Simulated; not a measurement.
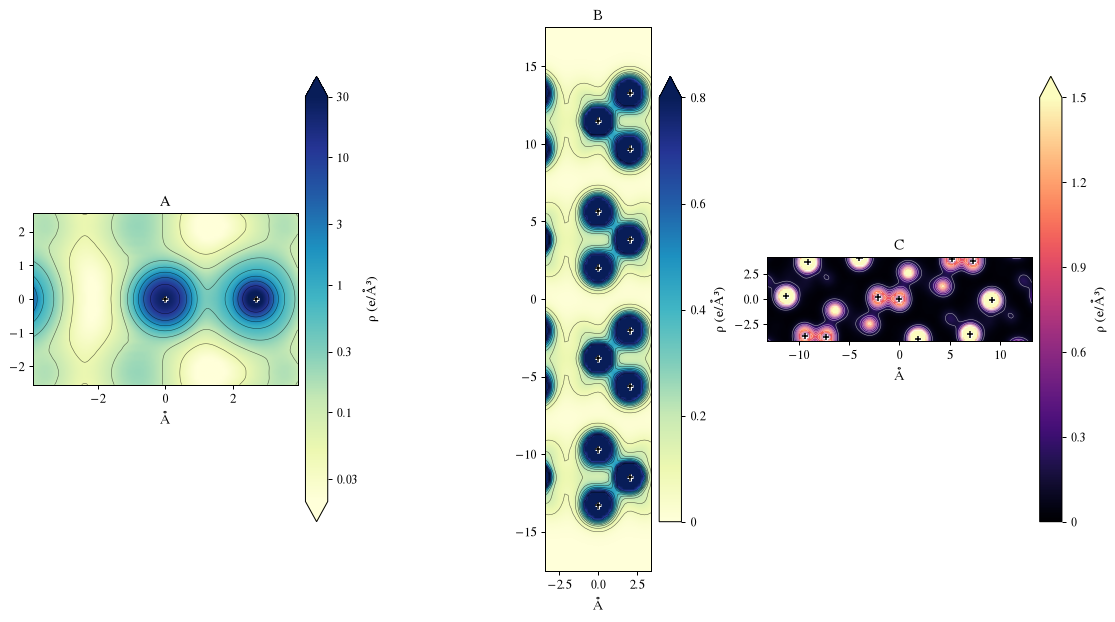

The valence charge density (pseudo) of 3 systems, each on a plane through atoms (crosses mark nuclei in the plane).

Level of theory: DFT PBE, scalar-relativistic, plane waves, PAW.

System 1: BiS$_{2}$, the (111) plane of the conventional cell. Space group C2/m; a structure from a database of computed crystals, not necessarily the ambient phase; changed on purpose from its base cell (volume × 1.10, shape and atoms relaxed).

```xyz
24
Lattice="15.9440 0.0000 -0.3492 0.0000 4.1271 0.0000 -7.2660 0.0000 10.4556" Properties=species:S:1:pos:R:3 pbc="T T T"
Bi   -1.1422    2.0636    5.9959
Bi    6.8298    0.0000    5.8213
Bi   -4.8214    2.0636    9.5959
Bi    3.1506    0.0000    9.4213
Bi    5.5274    0.0000    0.6852
Bi   13.4994    2.0636    0.5106
Bi    1.8482    0.0000    4.2852
Bi    9.8202    2.0636    4.1106
S    -0.0152    2.0636    3.6665
S     7.9568    0.0000    3.4919
S    -2.9743    0.0000    8.8701
S     4.9977    2.0636    8.6955
S     0.9306    0.0000    0.4786
S     8.9026    2.0636    0.3040
S     3.6803    2.0636    1.4110
S    11.6522    0.0000    1.2364
S     3.4329    2.0636    5.5749
S    11.4048    0.0000    5.4003
S    -0.2246    2.0636    9.8025
S     7.7474    0.0000    9.6279
S     0.7212    0.0000    6.6145
S     8.6932    2.0636    6.4400
S    -2.7269    0.0000    4.7061
S     5.2451    2.0636    4.5315
```

System 2: CdSe, the (11̄0) plane of the conventional cell. Space group P6₃mc.

System 3: Te$_{2}$Mo (slab), the (110) plane of the calculation cell, a cut from vacuum to vacuum. Computed without spin polarisation.

```cif
data_structure
_symmetry_space_group_name_H-M 'P 1'
_symmetry_Int_Tables_number 1
_cell_length_a 3.5564
_cell_length_b 3.5564
_cell_length_c 74.3755
_cell_angle_alpha 90.000
_cell_angle_beta 90.000
_cell_angle_gamma 120.000
_cell_volume 814.69
loop_
_atom_site_label
_atom_site_type_symbol
_atom_site_fract_x
_atom_site_fract_y
_atom_site_fract_z
_atom_site_occupancy
Te1 Te 0.33333 0.66667 0.32096 1
Mo1 Mo 0.66667 0.33333 0.34526 1
Te2 Te 0.33333 0.66667 0.36957 1
Te3 Te 0.66667 0.33333 0.42412 1
Mo2 Mo 0.33333 0.66667 0.44842 1
Te4 Te 0.66667 0.33333 0.47273 1
Te5 Te 0.33333 0.66667 0.52727 1
Mo3 Mo 0.66667 0.33333 0.55158 1
Te6 Te 0.33333 0.66667 0.57588 1
Te7 Te 0.66667 0.33333 0.63043 1
Mo4 Mo 0.33333 0.66667 0.65474 1
Te8 Te 0.66667 0.33333 0.67904 1
```

> Which map belongs to which system?

Panel A is system 2, CdSe: the plane holds Cd and Se. Cd–Se (2.69 Å): ρ at the midpoint is about 0.36 e/Å³. Panel B is system 3, Te$_{2}$Mo: the plane holds Te and Mo. Te–Mo (2.74 Å): the density is about 0.44 e/Å³ at the midpoint. Panel C is system 1, BiS$_{2}$: the plane holds Bi and S. S–S (2.09 Å): the density is about 0.93 e/Å³ at the midpoint.

Wall-clock times: PBE fixed-volume relaxation (12 atoms), 1.7 min on 8 threads; PBE cell relaxation (2 runs, 4 to 12 atoms), 40 s to 6.2 min each on 2 to 8 threads. They ran on various Arm Neoverse and Intel Xeon processors. Launch command of the longest: `dft run input.yaml --threads 8 --pin off --max-ram 22528MiB --backend cpu --events-out ev --progress --plain --runs-dir out`. Each time covers all that its run computed. The hosts were shared, so the times are rough. The program was a development build.
